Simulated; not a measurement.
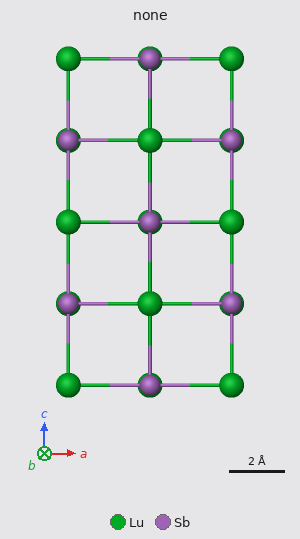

Solid LuSb (set up in Fm-3m), relaxed (cell and atoms) with several dispersion corrections. The picture shows the result with none. The picture is a ball-and-stick view of the conventional cell (4 times the calculation's cell), repeated 1 × 1 × 2 with one cell outlined, seen along the b axis. Lengths and directions refer to the drawn axes.

Computed with an electronic-structure code: PBEsol, built-in PAW. Set-up: plane-wave cutoff 420 eV; k-point mesh 8 × 8 × 8; occupations fermi-dirac; smearing width 0.05 eV; no spin polarisation; cell and atoms relaxed; force threshold 0.01 eV/Å.

```csv
dispersion correction,volume (Å³/atom),a (Å)
none,26.982,5.999
D3(BJ)-ATM,26.011,5.926
D4,?,?
D3(BJ),25.871,5.915
```

**Fill in the missing row.**

With D4 the volume falls between D3(BJ)-ATM (26.011) and none (26.982). The calculation gives 26.484 Å³/atom (a = 5.962 Å). In order of volume: D3(BJ) < D3(BJ)-ATM < D4 < none; the spread is 4.3 %.

Timing: 4 timed runs behind this (inputs of 2 atoms) took 6.7 to 7.4 s of wall time each, on 2 threads of AMD EPYC 7R43 (Zen 3). The hosts were shared with other jobs. The program was a development build.
